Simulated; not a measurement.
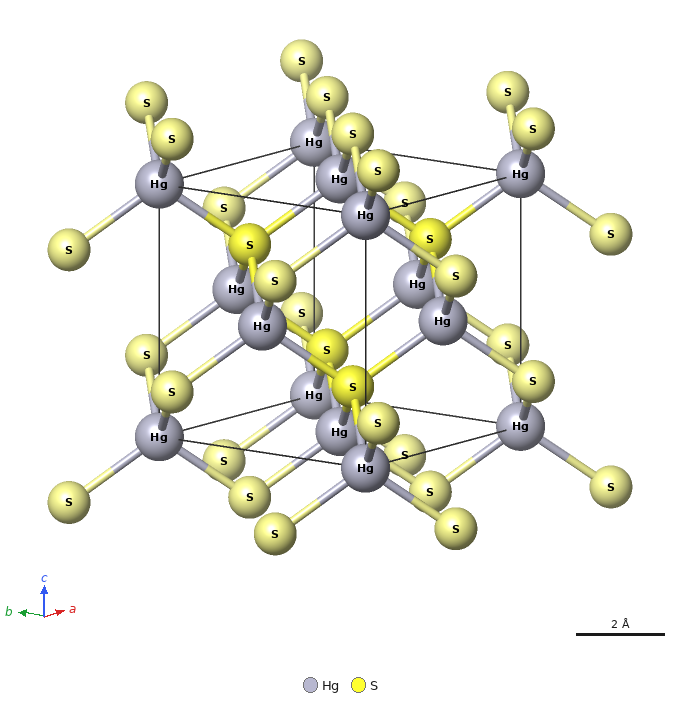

**Figure 1.** The structure (ball-and-stick view of the cell 4 times as large as that of the calculation, set on its symmetry axes, seen at an oblique angle; neighbours outside the cell are drawn fainter). An atom can appear more than once, as a periodic image.

Phonon calculation of HgS (part 1 of 2)

- system: HgS (F-43m, 2 atoms in the cell)
- method: DFT, r2SCAN, all-electron LAPW, scalar-relativistic; harmonic phonons by finite displacements

The structure derives from an entry of the Crystallography Open Database. The run did not end well.

Input file
```yaml
crystal:
  lattice:
    - [0.0, 2.96420256665, 2.96420256665]
    - [2.96420256665, 0.0, 2.96420256665]
    - [2.96420256665, 2.96420256665, 0.0]
  atoms:
    - { symbol: Hg, position: [0.0, 0.0, 0.0] }
    - { symbol: S, position: [0.75, 0.75, 0.75] }
kpoints:
  mp_grid: { grid: [12, 12, 12] }
scf:
  occupations: { method: fermi_dirac, width: 0.05 }
hamiltonian:
  xc: r2scan
  pseudopotentials: { kind: all_electron, lapw: { basis_error: 0.001 } }
phonons:
  qmesh: [2, 2, 2]
  qpath:
    path:
      - [0.0, 0.0, 0.0]
      - [-0.5, -0.5, 0.0]
      - [-0.375, -0.375, 0.25]
      - [-0.375, 0.0, 0.375]
      - [0.0, 0.0, 0.0]
      - [0.0, 0.0, 0.5]
      - [-0.5, -0.25, 0.25]
      - [-0.5, -0.5, 0.0]
    npoints: 6
  temperatures: { t_min: 0, t_max: 1000, t_step: 100 }
```

Run on 1 thread of Arm Neoverse V2, 24 GiB of memory available, shared host.

Command:
```bash
dft run input.yaml --threads 1 --pin off --max-ram 3072MiB --backend cpu --events-out ev --progress --plain --runs-dir out
```

Log
```
LAPW: plane waves up to 8.244 Å⁻¹, error target 1.0e-3 eV per atom; small_component_spin mean_spin; S in spheres of 1.072 Å, 14 of its electrons in bands, Dirac shells []; Hg in spheres of 1.418 Å, 44 of its electrons in bands, Dirac shells [] (how accurate: hamiltonian.pseudopotentials.lapw.basis_error, Limitations)
Engine: dft, aarch64-unknown-linux-gnu
Pseudopotentials: kind: all_electron
Pseudopotential: Hg, LAPW, valence charge 44, lapw/all_electron/scalar/gaussian/Hg, Koelling and Harmon's equation, gaussian nucleus
Pseudopotential: S, LAPW, valence charge 14, lapw/all_electron/scalar/gaussian/S, Koelling and Harmon's equation, gaussian nucleus
Functional definition: r2SCAN
  parameter k0 = 0.174
  parameter k1 = 0.065
  parameter a1 = 4.9479
  exchange = r2scan_x(k0 = k0, k1 = k1, a1 = a1)
  correlation = r2scan_c
Crystal: 4 atoms, lattice volume = 104.180 Å³
Basis set: ecut = 258.9094891691145 eV, 999 PW (Γ), FFT grids on a1, a2, −a1+a2+a3, exchange–correlation at level 3
Bands: 70, of which v1, the nominal top of the filled ones, is band 58 counted from 1 (57 counted from 0)
Symmetry: 16 space group operations
k-points: 100 of 864 (time reversal used)
Non-local potential: Hg, projectors of the file, none
Non-local potential: S, projectors of the file, none
Initial density: superposition of atomic densities (chi_scale 0.1, normalization cell, long waves kept (reshape's long-wave potential 0.00 eV rms))
Initial wavefunctions: plane waves of lowest kinetic energy (no species holds an atomic orbital)
Functional: x = r2scan, c = r2scan; τ floored in thin density (d = 2e-4 eV/Å³)
iter 1 solved again at ethr=1.80e-3 eV; its pass at ethr=1.00e-1 eV (dr2=2.08e0 eV) is discarded
SCF iter   1: F=—  HF=-1089520.048530 eV  |F-HF|=—  |Δ(HF+E_count)|=         —  Δρ=3.14e-2  dr2=2.09e0  dr2_τ=3.49e0  ethr=1.80e-3  ⟨swp⟩=2.0  Hψ=43638  notcnv=0
preconditioner: auto → Resta (q_TF=auto, 2.778 Å⁻¹)  ε∞=3.7  [insulator: Δε(μ)=0.675 eV  Ē_g=13.302 eV  σ=0.050 eV  W_gap=0.74  n_scr=36 (ndim 8)  ℏωp=21.8 eV  f_vac=0.307  D(μ)=0.04/eV (n_scr^D=0)  ε∞_Penn≈3.7]
SCF iter   2: F=—  HF=-1089519.485312 eV  |F-HF|=—  |Δ(HF+E_count)|=   5.63e-1  Δρ=1.32e-2  dr2=3.25e-1  dr2_τ=2.70e-2  ethr=1.80e-3  ⟨swp⟩=3.0  Hψ=20189  notcnv=0
SCF iter   3: F=—  HF=-1089519.491777 eV  |F-HF|=—  |Δ(HF+E_count)|=   6.47e-3  Δρ=6.93e-3  dr2=8.47e-2  dr2_τ=3.59e-1  ethr=2.80e-4  ⟨swp⟩=2.0  Hψ=20800  notcnv=0
iter 4 solved again at ethr=2.94e-6 eV; its pass at ethr=7.30e-5 eV (dr2=3.41e-3 eV) is discarded
SCF iter   4: F=—  HF=-1089519.502785 eV  |F-HF|=—  |Δ(HF+E_count)|=         —  Δρ=1.84e-3  dr2=3.40e-3  dr2_τ=3.56e-1  ethr=2.94e-6  ⟨swp⟩=2.0  Hψ=35108  notcnv=0
the basis was enlarged: its passes take 1.4 MiB over the memory plan, 1 of 1 planned eigensolver slots
SCF iter   5: F=—  HF=-1089519.501940 eV  |F-HF|=—  |Δ(HF+E_count)|=   8.44e-4  Δρ=6.48e-4  dr2=4.15e-4  dr2_τ=1.02e-4  ethr=2.93e-6  ⟨swp⟩=3.0  Hψ=20530  notcnv=0
SCF iter   6: F=—  HF=-1089519.502527 eV  |F-HF|=—  |Δ(HF+E_count)|=   5.86e-4  Δρ=2.07e-4  dr2=6.56e-5  dr2_τ=1.31e-4  ethr=3.57e-7  ⟨swp⟩=3.0  Hψ=21099  notcnv=0
SCF iter   7: F=—  HF=-1089519.502561 eV  |F-HF|=—  |Δ(HF+E_count)|=   3.44e-5  Δρ=5.28e-5  dr2=5.86e-6  dr2_τ=1.19e-4  ethr=5.66e-8  ⟨swp⟩=3.0  Hψ=20360  notcnv=0
SCF iter   8: F=—  HF=-1089519.502561 eV  |F-HF|=—  |Δ(HF+E_count)|=   2.31e-7  Δρ=1.75e-5  dr2=5.24e-7  dr2_τ=1.10e-6  ethr=5.05e-9  ⟨swp⟩=3.0  Hψ=20243  notcnv=0
SCF iter   9: F=—  HF=-1089519.502565 eV  |F-HF|=—  |Δ(HF+E_count)|=   3.74e-6  Δρ=5.67e-6  dr2=4.50e-8  dr2_τ=4.32e-8  ethr=4.52e-10  ⟨swp⟩=3.0  Hψ=20406  notcnv=0
SCF iter  10: F=—  HF=-1089519.502565 eV  |F-HF|=—  |Δ(HF+E_count)|=   5.63e-8  Δρ=1.02e-6  dr2=1.03e-9  dr2_τ=3.66e-9  ethr=3.88e-11  ⟨swp⟩=3.0  Hψ=20681  notcnv=0
SCF iter  11: F=-1089519.502565 eV  HF=-1089519.502565 eV  |F-HF|=1.16e-9  |Δ(HF+E_count)|=   1.86e-9  Δρ=2.39e-7  dr2=8.48e-11  dr2_τ=3.57e-10  ethr=1.49e-11 (applied; sched 1.00e-12)  ⟨swp⟩=2.0  Hψ=19601  notcnv=0
SCF 1 converged in 11 iterations: F = -1089519.502565 eV  dr2 = 8.48e-11
Initial density: handed on by an earlier stage of this run
Initial wavefunctions: those handed on with the density
iter 1 solved again at ethr=1.00e-12 eV; its pass at ethr=1.00e-1 eV (dr2=6.01e-11 eV) is discarded
SCF iter   1: F=—  HF=-1089519.502562 eV  |F-HF|=—  |Δ(HF+E_count)|=         —  Δρ=2.66e-7  dr2=6.56e-11  dr2_τ=3.40e-10  ethr=1.46e-11 (applied; sched 1.00e-12)  ⟨swp⟩=4.1  Hψ=32471  notcnv=0
preconditioner: auto → Resta (q_TF=auto, 2.778 Å⁻¹)  ε∞=3.6  [insulator: Δε(μ)=0.648 eV  Ē_g=13.623 eV  σ=0.050 eV  W_gap=0.90  n_scr=36 (ndim 8)  ℏωp=21.8 eV  f_vac=0.315  D(μ)=0.04/eV (n_scr^D=0)  ε∞_Penn≈3.6]
SCF iter   2: F=-1089519.502565 eV  HF=-1089519.502565 eV  |F-HF|=9.31e-10  |Δ(HF+E_count)|=   3.33e-6  Δρ=1.51e-7  dr2=3.18e-11  dr2_τ=8.27e-11  ethr=1.60e-11 (applied; sched 1.00e-12)  ⟨swp⟩=3.0  Hψ=20892  notcnv=0
SCF 2 converged in 2 iterations: F = -1089519.502565 eV  dr2 = 3.18e-11
Symmetry: 4 space group operations
k-points: 172 of 864 (time reversal used)
Initial wavefunctions: plane waves of lowest kinetic energy (no species holds an atomic orbital; no wavefunctions were taken with the density)
iter 1 solved again at ethr=4.19e-8 eV; its pass at ethr=1.00e-1 eV (dr2=4.86e-5 eV) is discarded
SCF iter   1: F=—  HF=-1089519.502309 eV  |F-HF|=—  |Δ(HF+E_count)|=         —  Δρ=1.63e-4  dr2=4.32e-5  dr2_τ=1.68e-6  ethr=4.19e-8  ⟨swp⟩=5.3  Hψ=96080  notcnv=0
preconditioner: auto → Resta (q_TF=auto, 2.778 Å⁻¹)  ε∞=3.6  [insulator: Δε(μ)=0.645 eV  Ē_g=13.623 eV  σ=0.050 eV  W_gap=0.90  n_scr=36 (ndim 8)  ℏωp=21.8 eV  f_vac=0.315  D(μ)=0.04/eV (n_scr^D=0)  ε∞_Penn≈3.6]
SCF iter   2: F=—  HF=-1089519.502320 eV  |F-HF|=—  |Δ(HF+E_count)|=   1.03e-5  Δρ=9.10e-5  dr2=1.18e-5  dr2_τ=1.05e-6  ethr=3.73e-8  ⟨swp⟩=2.3  Hψ=33777  notcnv=0
SCF iter   3: F=—  HF=-1089519.502325 eV  |F-HF|=—  |Δ(HF+E_count)|=   5.53e-6  Δρ=3.81e-5  dr2=2.69e-6  dr2_τ=1.05e-7  ethr=1.01e-8  ⟨swp⟩=2.1  Hψ=33732  notcnv=0
iter 4 solved again at ethr=1.50e-10 eV; its pass at ethr=2.32e-9 eV (dr2=1.74e-7 eV) is discarded
SCF iter   4: F=—  HF=-1089519.502326 eV  |F-HF|=—  |Δ(HF+E_count)|=   7.21e-7  Δρ=1.05e-5  dr2=1.75e-7  dr2_τ=2.93e-8  ethr=1.50e-10  ⟨swp⟩=2.0  Hψ=58946  notcnv=0
SCF iter   5: F=—  HF=-1089519.502326 eV  |F-HF|=—  |Δ(HF+E_count)|=   9.29e-8  Δρ=2.72e-6  dr2=1.18e-8  dr2_τ=8.41e-8  ethr=1.50e-10  ⟨swp⟩=3.0  Hψ=34671  notcnv=0
SCF iter   6: F=—  HF=-1089519.502326 eV  |F-HF|=—  |Δ(HF+E_count)|=   1.35e-8  Δρ=1.11e-6  dr2=1.47e-9  dr2_τ=4.06e-8  ethr=1.54e-11 (applied; sched 1.02e-11)  ⟨swp⟩=3.0  Hψ=34577  notcnv=0
SCF iter   7: F=—  HF=-1089519.502326 eV  |F-HF|=—  |Δ(HF+E_count)|=   1.63e-9  Δρ=4.50e-7  dr2=2.75e-10  dr2_τ=1.65e-8  ethr=1.49e-11 (applied; sched 1.26e-12)  ⟨swp⟩=2.0  Hψ=33713  notcnv=0
SCF iter   8: F=-1089519.502326 eV  HF=-1089519.502326 eV  |F-HF|=4.66e-10  |Δ(HF+E_count)|=   1.40e-9  Δρ=1.81e-7  dr2=3.52e-11  dr2_τ=1.12e-11  ethr=1.49e-11 (applied; sched 1.00e-12)  ⟨swp⟩=2.0  Hψ=33713  notcnv=0
SCF 3 converged in 8 iterations: F = -1089519.502326 eV  dr2 = 3.52e-11
Symmetry: 2 space group operations
k-points: 242 of 864 (time reversal used)
iter 1 solved again at ethr=2.49e-8 eV; its pass at ethr=1.00e-1 eV (dr2=2.89e-5 eV) is discarded
SCF iter   1: F=—  HF=-1089519.502415 eV  |F-HF|=—  |Δ(HF+E_count)|=         —  Δρ=1.49e-4  dr2=2.32e-5  dr2_τ=1.22e-6  ethr=2.49e-8  ⟨swp⟩=5.5  Hψ=136737  notcnv=0
preconditioner: auto → Resta (q_TF=auto, 2.778 Å⁻¹)  ε∞=3.6  [insulator: Δε(μ)=0.645 eV  Ē_g=13.623 eV  σ=0.050 eV  W_gap=0.90  n_scr=36 (ndim 8)  ℏωp=21.8 eV  f_vac=0.316  D(μ)=0.04/eV (n_scr^D=0)  ε∞_Penn≈3.6]
SCF iter   2: F=—  HF=-1089519.502430 eV  |F-HF|=—  |Δ(HF+E_count)|=   1.55e-5  Δρ=8.22e-5  dr2=6.82e-6  dr2_τ=6.22e-8  ethr=2.00e-8  ⟨swp⟩=2.0  Hψ=47433  notcnv=0
SCF iter   3: F=—  HF=-1089519.502438 eV  |F-HF|=—  |Δ(HF+E_count)|=   7.34e-6  Δρ=2.63e-5  dr2=8.16e-7  dr2_τ=5.31e-8  ethr=5.88e-9  ⟨swp⟩=2.1  Hψ=47449  notcnv=0
iter 4 solved again at ethr=3.58e-11 eV; its pass at ethr=7.03e-10 eV (dr2=4.15e-8 eV) is discarded
SCF iter   4: F=—  HF=-1089519.502438 eV  |F-HF|=—  |Δ(HF+E_count)|=   5.55e-7  Δρ=5.70e-6  dr2=4.15e-8  dr2_τ=5.03e-8  ethr=3.58e-11  ⟨swp⟩=2.0  Hψ=83100  notcnv=0
SCF iter   5: F=—  HF=-1089519.502438 eV  |F-HF|=—  |Δ(HF+E_count)|=   3.24e-8  Δρ=1.39e-6  dr2=2.20e-9  dr2_τ=8.76e-8  ethr=3.58e-11  ⟨swp⟩=3.0  Hψ=49553  notcnv=0
SCF iter   6: F=—  HF=-1089519.502438 eV  |F-HF|=—  |Δ(HF+E_count)|=   8.61e-9  Δρ=6.59e-7  dr2=5.70e-10  dr2_τ=6.17e-8  ethr=1.49e-11 (applied; sched 1.89e-12)  ⟨swp⟩=2.0  Hψ=47433  notcnv=0
SCF iter   7: F=—  HF=-1089519.502438 eV  |F-HF|=—  |Δ(HF+E_count)|=   2.10e-9  Δρ=2.66e-7  dr2=7.48e-11  dr2_τ=1.66e-9  ethr=1.49e-11 (applied; sched 1.00e-12)  ⟨swp⟩=2.0  Hψ=47433  notcnv=0
SCF iter   8: F=-1089519.502438 eV  HF=-1089519.502438 eV  |F-HF|=2.33e-10  |Δ(HF+E_count)|=   2.33e-9  Δρ=7.16e-8  dr2=6.08e-12  dr2_τ=5.22e-11  ethr=1.49e-11 (applied; sched 1.00e-12)  ⟨swp⟩=2.0  Hψ=47433  notcnv=0
SCF 4 converged in 8 iterations: F = -1089519.502438 eV  dr2 = 6.08e-12
iter 1 solved again at ethr=1.17e-7 eV; its pass at ethr=1.00e-1 eV (dr2=1.36e-4 eV) is discarded
```

Run time: the r2SCAN phonon run behind this was stopped at its time limit after 66 min of wall time on one thread of Arm Neoverse V2. The machine was shared with other jobs. The program was a development build.
